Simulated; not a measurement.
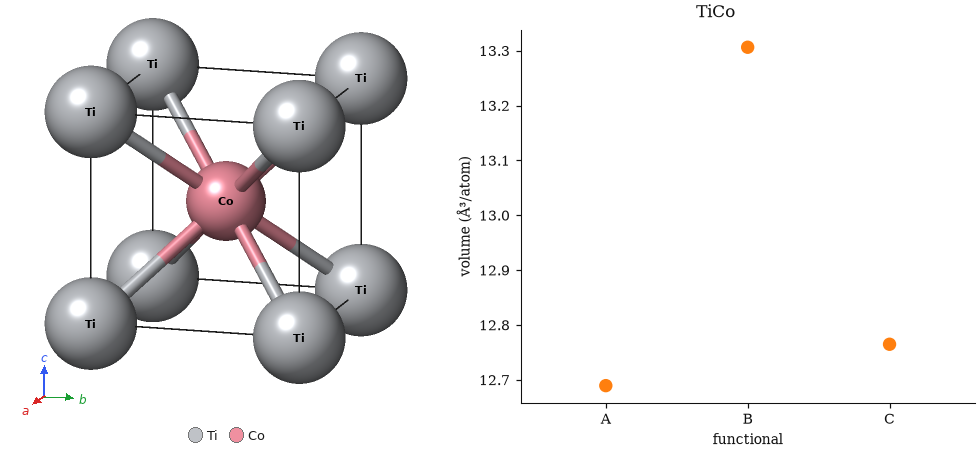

Plotted: volume by functional for TiCo, space group Pm-3m (No. 221). The labels are replaced by letters. In alphabetical order the cases are: PBE; PBE+D3(BJ); PBEsol. The conventional cell is drawn beside the plot.

The cell holds 2 atoms.

How it was computed, with an electronic-structure code: volume and cell lengths of one structure relaxed by several density functionals; plane waves with PAW datasets, Γ-centred k mesh. All runs: collinear spin. The state reached is ferromagnetic.

```
       setting     value
   occupations  Gaussian
smearing width    0.1 eV
```

The space group named is that of the starting cell.

Question: Which letter stands for which functional?

Answer: A: PBEsol (12.7 Å³/atom); B: PBE (13.3 Å³/atom); C: PBE+D3(BJ) (12.8 Å³/atom).

Cost: 3 of the runs behind this (inputs of 2 atoms) took 14 to 45 s of wall time each, on one thread of AMD EPYC 9R45 (Zen 5) or Arm Neoverse N1. The hosts were shared with other jobs. The program was a development build.
